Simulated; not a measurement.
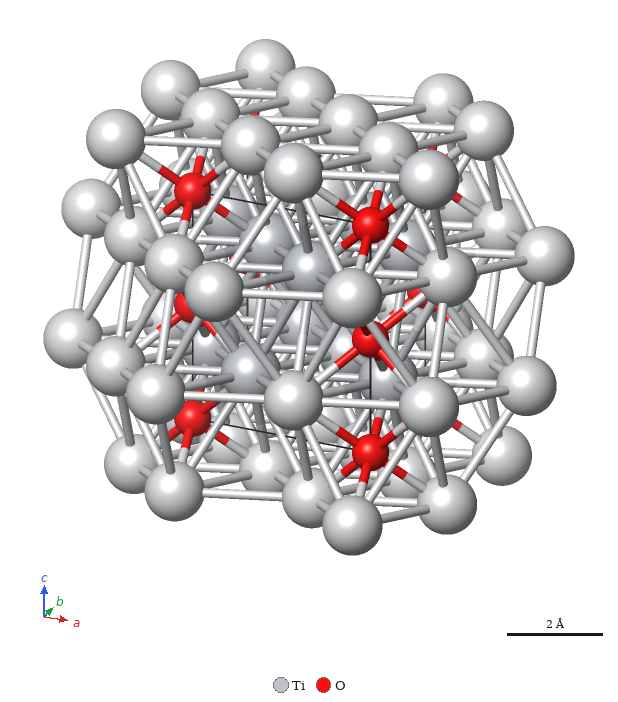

Figure 1. The structure (ball-and-stick view of the cell of the calculation, seen slightly off an axis; neighbours outside the cell are drawn fainter). An atom can appear more than once, as a periodic image.

# Run report: Ti$_{3}$O, band-structure calculation (part 1 of 2)

Ti$_{3}$O (8 atoms in the cell), computed with DFT r2SCAN, scalar-relativistic, plane waves, PAW, no spin polarisation.

The structure comes from a database or a generator, so it may or may not be a known phase. Figures and captions count atoms from 1; the log counts them from 0 in places.

**What the program printed**
```
scf.n_extra_bands = 20 over 42 filled bands (N_el = 84.0): the run solves 62 bands
Engine: dft, aarch64-unknown-linux-gnu
Pseudopotentials: kind: paw
Pseudopotential: Ti, paw, valence charge 12, recommended cutoff 500 eV (meta_gga), Ti.paw
Pseudopotential: O, paw, valence charge 6, recommended cutoff 500 eV (meta_gga), O.paw
Functional definition: r2SCAN
  parameter k0 = 0.174
  parameter k1 = 0.065
  parameter a1 = 4.9479
  exchange = r2scan_x(k0 = k0, k1 = k1, a1 = a1)
  correlation = r2scan_c
Crystal: 8 atoms, lattice volume = 111.715 Å³
Basis set: ecut = 500 eV, 2861 PW (Γ), exchange–correlation on 160×160×144 points (64 copies of the dense FFT grid, shifted against one another)
Bands: 62, of which v1, the nominal top of the filled ones, is band 42 counted from 1 (41 counted from 0)
Symmetry: 24 space group operations
Space group: P63/mcm (ITA 193), of the structure as read, at distance tolerance 4.8e-5 Å
k-points: 95 of 1152
Non-local potential: Ti, projectors of the file, l = 0: 3, l = 1: 2, l = 2: 3, l = 3: 1
Non-local potential: O, projectors of the file, l = 0: 2, l = 1: 2, l = 2: 1
PAW form: soft (Blöchl's): semilocal exchange-correlation on the pseudo side does not see the compensation charge
PAW frozen core: Ti, regenerated for the run's functional (the file was generated under x = pbe(κ = 0.804, μ = 0.2195149727645171), c = pbe(β = 0.06672455060314922))
PAW frozen core: O, regenerated for the run's functional (the file was generated under x = pbe(κ = 0.804, μ = 0.2195149727645171), c = pbe(β = 0.06672455060314922))
PAW one-centre angular grid: Ti, 590 points (default); XC on 160 Gauss nodes
PAW one-centre angular grid: O, 302 points (default); XC on 160 Gauss nodes
Initial density: superposition of atomic densities (neutral atoms: chi_scale 0, normalization atom), corrected by the library's trained network
Initial wavefunctions: pseudopotential atomic-orbital guess
Functional: x = r2scan, c = r2scan; τ floored in thin density (d = 2e-4 eV/Å³)
SCF iter   1: F=—  HF=-16169.397965 eV  |F-HF|=—  |Δ(HF+E_count)|=         —  Δρ=2.15e-2  dr2=5.16e-1  dr2_τ=2.83e-1  ethr=1.77e-3  ⟨swp⟩=4.7  Hψ=20979  notcnv=0
preconditioner: auto → Kerker (q_TF=auto, 2.602 Å⁻¹)  [metal: Δε(μ)=0.009 eV  Ē_g=6.100 eV  σ=0.100 eV  W_gap=0.05  n_scr=28 (ndim 8)  ℏωp=19.9 eV  f_vac=0.000  D(μ)=5.07/eV (n_scr^D=46)]
SCF iter   2: F=—  HF=-16169.591784 eV  |F-HF|=—  |Δ(HF+E_count)|=   1.94e-1  Δρ=7.46e-3  dr2=5.01e-2  dr2_τ=7.87e-3  ethr=6.14e-4  ⟨swp⟩=2.0  Hψ=9335  notcnv=0  defer=1119
SCF iter   3: F=—  HF=-16169.592778 eV  |F-HF|=—  |Δ(HF+E_count)|=   9.94e-4  Δρ=3.67e-3  dr2=8.21e-3  dr2_τ=7.99e-4  ethr=5.96e-5  ⟨swp⟩=2.0  Hψ=6310  notcnv=0  defer=1119
SCF iter   4: F=—  HF=-16169.595810 eV  |F-HF|=—  |Δ(HF+E_count)|=   3.03e-3  Δρ=7.62e-4  dr2=7.47e-4  dr2_τ=3.37e-5  ethr=9.77e-6  ⟨swp⟩=2.0  Hψ=6633  notcnv=0  defer=1119
SCF iter   5: F=—  HF=-16169.595899 eV  |F-HF|=—  |Δ(HF+E_count)|=   8.94e-5  Δρ=4.52e-4  dr2=1.84e-4  dr2_τ=2.50e-5  ethr=8.89e-7  ⟨swp⟩=2.0  Hψ=6489  notcnv=0  defer=1119
SCF iter   6: F=—  HF=-16169.595870 eV  |F-HF|=—  |Δ(HF+E_count)|=   2.89e-5  Δρ=1.38e-4  dr2=2.00e-5  dr2_τ=6.60e-7  ethr=2.19e-7  ⟨swp⟩=2.0  Hψ=5535  notcnv=0  defer=1119
SCF iter   7: F=—  HF=-16169.595866 eV  |F-HF|=—  |Δ(HF+E_count)|=   3.93e-6  Δρ=1.66e-5  dr2=2.72e-7  dr2_τ=1.49e-8  ethr=2.38e-8  ⟨swp⟩=2.0  Hψ=6856  notcnv=0  defer=1119
SCF iter   8: F=-16169.595866 eV  HF=-16169.595866 eV  |F-HF|=5.03e-8  |Δ(HF+E_count)|=   8.55e-8  Δρ=7.03e-6  dr2=7.47e-8  dr2_τ=2.70e-9  ethr=1.19e-10  ⟨swp⟩=11.9  Hψ=32625  notcnv=0
SCF 1 converged in 8 iterations: F = -16169.595866 eV  dr2 = 7.47e-8
  greatest PAW one-centre occupation: 1.002 electrons in one spin orbital (limit 2), on the Ti atom at site 4 (counted from 0), in its partial waves of l = 1
```

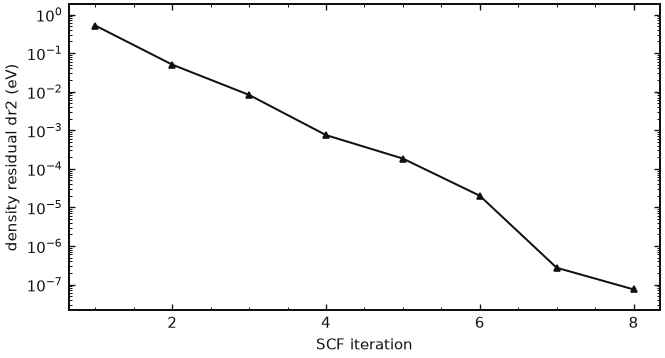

Figure 2. Convergence of the self-consistent field: density residual dr2 against the SCF iteration. The residual falls at every step.

```
NSCF: frozen V_eff on 129 k-points
NSCF: frozen V_eff on 162 k-points
SCF converged after 8 iterations
Free energy (F): -16169.595866 eV
Harris-Foulkes:  -16169.595866 eV  (|F-HF|=5.03e-8)
Internal energy: -16169.571203 eV  (E = F + TS)
E sigma→0 (E₀):  -16169.583535 eV
Entropy (-TS):   -0.024663 eV (-3.083 meV/atom)
Fermi energy:    14.145403 eV
--- Per-component energies (eV) ---
  E_band       = -994.707991
  E_kinetic    = 1991.888562
  E_local      = -5615.642124  (includes V_loc(G=0)·N_el)
  E_nonlocal   = 136.666814
  E_hartree    = 2293.992555
  E_xc         = -706.684866
  E_vxc        = -1010.784304  (∫ρ·V_xc dr)
  E_paw        = -6659.585286  (= ΣΔE_a)
  E_vpaw       = -1152.654005  (= ΣTr[D̂ρ^β])
  E_aug_tail   = 0.002494  (compensation charges beyond the density's cutoff)
  E_vtau       = 67.830223  (kinetic-family band-sum trace: ∫τ·v_τ [+ j·A + Jᵃ·Aᵃ] dr)
  E_ewald      = -7608.624727
  E_core_change = -1.584625  (= ΣΔE_core)
  E_smearing   = -0.024663  (= −TS)
  E_closure    = -0.000000  (closes the sum)
  Σ components = -16169.595866   (vs F -16169.595866, Δ=0.00e0)
--- Forces (eV/Å), atoms counted from 1 ---
  atom   1  Ti    -0.08531121     0.14776336     0.00000000
  atom   2  Ti     0.08531121    -0.14776336     0.00000000
  atom   3  Ti     0.17062243    -0.00000000     0.00000000
  atom   4  Ti     0.08531121     0.14776336     0.00000000
  atom   5  Ti    -0.08531121    -0.14776336     0.00000000
  atom   6  Ti    -0.17062243     0.00000000     0.00000000
  atom   7  O     -0.00000000     0.00000000    -0.00000000
  atom   8  O     -0.00000000     0.00000000     0.00000000
  max |Σ_I F_I| component: 5.55e-17 eV/Å
--- Stress (GPa, compression-positive) ---
       -1.586940       0.000000       0.000000
        0.000000      -1.586940       0.000000
        0.000000       0.000000      -2.970507
  P = ⅓ Tr σ = -2.0481 GPa (-20.481 kbar)
--- Band table (eV; the first three rows and the last of 95) ---
  k-point 0: bands = ["-45.5511", "-45.4544", "-45.4262", "-45.4262", "-45.4195", "-45.4195", "-21.1464", "-21.0900", "-20.7768", "-20.7612", "-20.7612", "-20.7394", "-20.7394", "-20.7355", "-20.7355", "-20.7072", "-20.6889", "-20.6889", "-20.5503", "-20.5157", "-20.4359", "-20.4359", "-20.3731", "-20.3731", "-8.5097", "-7.7823", "4.7841", "6.3929", "6.3929", "6.6874", "6.6874", "8.7175", "8.9475", "12.1014", "12.3101", "12.3101", "12.4623", "12.7557", "13.1961", "13.2609", "13.2609", "13.9220", "13.9220", "14.2699", "14.9340", "14.9340", "15.3333", "15.4891", "15.4891", "15.6738", "15.6738", "16.0190", "16.0190", "16.6560", "16.6560", "16.7659", "16.7659", "16.8299", "16.8932", "17.8079", "18.0974", "18.1355"]
  k-point 1: bands = ["-45.5474", "-45.4581", "-45.4259", "-45.4259", "-45.4197", "-45.4197", "-21.1257", "-21.0799", "-20.7981", "-20.7981", "-20.7958", "-20.7958", "-20.7867", "-20.7013", "-20.6758", "-20.6758", "-20.6553", "-20.6553", "-20.5564", "-20.5393", "-20.4331", "-20.4331", "-20.3750", "-20.3750", "-8.4828", "-7.8113", "4.9052", "6.3962", "6.3962", "6.6669", "6.6669", "8.5603", "8.9962", "11.9592", "12.3778", "12.3778", "12.5013", "12.7703", "13.2653", "13.3097", "13.3097", "13.8626", "13.8626", "14.2720", "14.8481", "14.8481", "15.3232", "15.5263", "15.5263", "15.7692", "15.7692", "15.9644", "15.9644", "16.7103", "16.7232", "16.7232", "16.7468", "16.7468", "16.9164", "17.5132", "17.9833", "18.1914"]
  k-point 2: bands = ["-45.5370", "-45.4687", "-45.4252", "-45.4252", "-45.4204", "-45.4204", "-21.0685", "-21.0514", "-20.8486", "-20.8486", "-20.8437", "-20.8437", "-20.8126", "-20.6845", "-20.6229", "-20.6229", "-20.6103", "-20.6103", "-20.6053", "-20.5736", "-20.4250", "-20.4250", "-20.3806", "-20.3806", "-8.4062", "-7.8931", "5.2578", "6.4086", "6.4086", "6.6135", "6.6135", "8.0220", "9.2804", "11.5642", "12.5670", "12.5670", "12.6031", "12.8044", "13.4411", "13.4526", "13.4526", "13.6955", "13.6955", "14.2379", "14.6141", "14.6141", "15.3142", "15.6919", "15.6919", "15.8931", "15.8931", "15.9378", "15.9378", "16.3000", "16.7371", "16.7371", "16.8032", "16.8032", "17.1415", "17.1491", "17.6962", "17.8493"]
  k-point 94: bands = ["-45.4568", "-45.4568", "-45.4460", "-45.4460", "-45.4460", "-45.4460", "-21.0755", "-21.0755", "-20.8605", "-20.8605", "-20.8605", "-20.8605", "-20.6701", "-20.6701", "-20.6165", "-20.6165", "-20.6165", "-20.6165", "-20.5041", "-20.5041", "-20.5041", "-20.5041", "-20.4226", "-20.4226", "-8.1494", "-8.1494", "6.4169", "6.4169", "6.4169", "6.4169", "6.6519", "6.6519", "11.6777", "11.6777", "11.6777", "11.6777", "12.8834", "12.8834", "13.0639", "13.0639", "13.0639", "13.0639", "14.5915", "14.5915", "14.8111", "14.8111", "14.8111", "14.8111", "15.6670", "15.6670", "16.3701", "16.3701", "16.3701", "16.3701", "16.8054", "16.8054", "16.8054", "16.8054", "16.8901", "16.8901", "16.9886", "16.9886"]
--- Löwdin populations: 8 sites ---
  site symbol       q [e]
     0     Ti     11.6175
     1     Ti     11.6175
     2     Ti     11.6175
     3     Ti     11.6175
     4     Ti     11.6175
     5     Ti     11.6175
     6      O      6.6970
     7      O      6.6970
  spilling = 0.010724 (of n_electrons = 84.000000)
--- Bader charges: 8 sites ---
  site symbol  charge [e]  shift [e]
     0     Ti      0.4844     0.0000
     1     Ti      0.4844     0.0000
     2     Ti      0.4844     0.0000
     3     Ti      0.4844     0.0000
     4     Ti      0.4844     0.0000
     5     Ti      0.4844     0.0000
     6      O     -1.4532     0.0000
     7      O     -1.4532     0.0000
  estimated error of the sums over rays = 7.7e-4 e
```

**File bader_charges.tsv**
```
# site	symbol	x_ang	y_ang	z_ang	partial_charge_e	electrons	volume_ang3	relative_density_drop	shared_charge_e	partial_wave_shift_e
# quadrature_error_electrons = 7.7e-4
0	Ti	-1.7208	2.9805	3.6756	0.48436	21.51564	15.52	-	0.48436	0.00000
1	Ti	-0.8445	1.4627	1.2252	0.48438	21.51562	15.52	-	0.48438	0.00000
2	Ti	3.4416	0.0000	3.6756	0.48441	21.51559	15.52	-	0.48441	0.00000
3	Ti	1.7208	2.9805	1.2252	0.48439	21.51561	15.52	-	0.48439	0.00000
4	Ti	0.8445	1.4627	3.6756	0.48444	21.51556	15.52	-	0.48444	0.00000
5	Ti	1.6889	0.0000	1.2252	0.48443	21.51557	15.52	-	0.48443	0.00000
6	O	0.0000	0.0000	2.4504	-1.45324	9.45324	9.29	-	-1.45324	0.00000
7	O	0.0000	0.0000	0.0000	-1.45316	9.45316	9.29	-	-1.45316	0.00000
```

Run time: the r2SCAN single point behind this (8 atoms in its input) took 4.4 min (wall time) on one thread of Arm Neoverse V2, with a peak memory of 1.2 GiB. Launch command: `dft run input.yaml --threads 1 --pin off --max-ram 2560MiB --backend cpu --events-out ev --progress --plain --runs-dir out`. The host was shared with other jobs. The program was a development build.
